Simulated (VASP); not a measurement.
System: zincblende AlN, space group F-43m, 2 atoms in the primitive cell. The cell is scaled uniformly. Level of theory: PBE, VASP PAW PBE potentials, release 64 (Al, N), no spin polarisation, no spin-orbit coupling, 10×10×10 k mesh, 520 eV cutoff, Fermi-Dirac smearing of 0.05 eV; code VASP 6.6.1.

At 10.42 Å³/atom the lowest conduction levels at the points plotted lie 3.32 eV (X), 4.20 eV (Γ) and 7.38 eV (L) above the valence top at Γ.

### How does each level move from 9.79 Å³/atom to 11.04 Å³/atom?

X falls by 0.06 eV, Γ falls by 1.07 eV and L falls by 1.09 eV. Straight lines against ln V have slopes of −0.5 eV at X, −8.9 eV at Γ and −9.1 eV at L. The lowest is the one at X, over the whole range, so among these points the gap stays indirect.

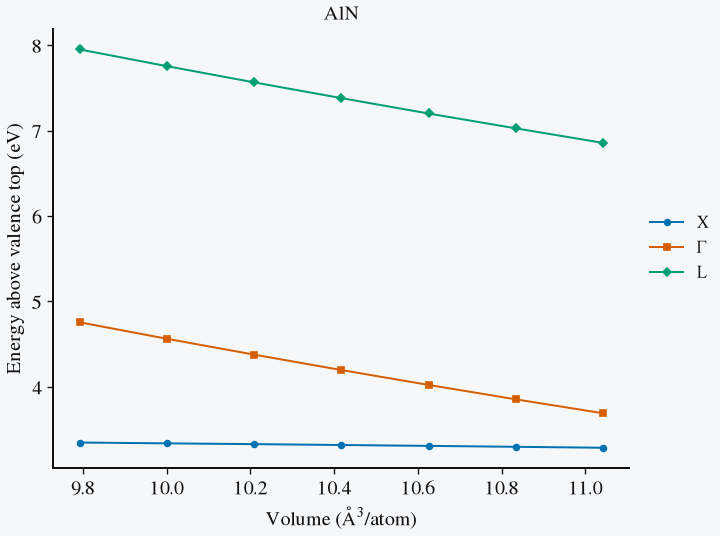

Lowest conduction level at each named k point, counted from the valence-band top at Γ.

| volume | X (eV) | Γ (eV) | L (eV) | pressure (GPa) |
| --- | --- | --- | --- | --- |
| 9.79 Å³/atom | 3.35 | 4.76 | 7.95 | 19.3 |
| 10.00 Å³/atom | 3.34 | 4.56 | 7.75 | 13.9 |
| 10.21 Å³/atom | 3.33 | 4.38 | 7.56 | 9.0 |
| 10.42 Å³/atom | 3.32 | 4.20 | 7.38 | 4.6 |
| 10.63 Å³/atom | 3.31 | 4.02 | 7.20 | 0.6 |
| 10.83 Å³/atom | 3.30 | 3.85 | 7.03 | −3.1 |
| 11.04 Å³/atom | 3.29 | 3.69 | 6.86 | −6.4 |

LDA, GGA and most meta-GGA functionals understate gaps. The usual form of AlN is wurtzite.

Wall time of the runs with 2 atoms in the input: PBE equation of state (6 runs), 13 to 18 s each; PBE single point, 20 s. They ran on one MPI rank of AMD EPYC 7R43 (Zen 3). Launch command: `mpirun -np 1 vasp_std > vasp.out`. Each time covers all that its run computed. The hosts were shared with other jobs, which can slow a run.
